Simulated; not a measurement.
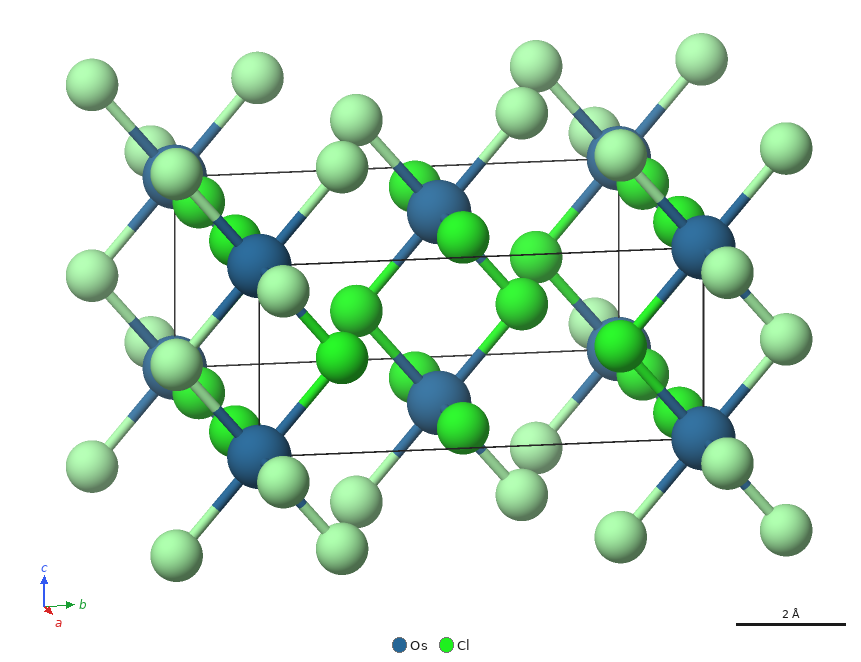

Crystal structure, ball-and-stick style, seen slightly off an axis. The conventional unit cell is drawn as a box. Outside the box, the atoms bonded to those within are drawn, in fainter colours.

The cell measures a = 7.993 Å, b = 8.365 Å, c = 3.606 Å, α = 90.00°, β = 90.00°, γ = 90.00°.

Connected in the drawing: Cl–Os up to 2.93 Å (cut-off distances).

The composition is OsCl4.

Which Bravais lattice does it have?

Answer. Base-centred orthorhombic.

Name the space group.

Answer. Cmmm (No. 65), with Os on 2a, Cl on 4j and Cl on 4g.

What does the coordination shell of Os look like?

Answer. Each Os has six Cl in a distorted octahedral arrangement at about 2.3 to 2.4 Å.

How do the bonded atoms link up through the crystal?

Answer. The bonds build OsCl4 chains along [001].

The structure was taken from a structure as deposited in the Crystallography Open Database. Earlier steps of the study may have refined or changed the cell and positions. It was run through an electronic-structure code as a DFT input.

Time and hardware: the r2SCAN single point behind this (5 atoms in its input) needed 7.1 min of wall time on one thread of Arm Neoverse V1, with a peak memory of 1.2 GiB. The host was shared, so the time is rough. The program was a development build.
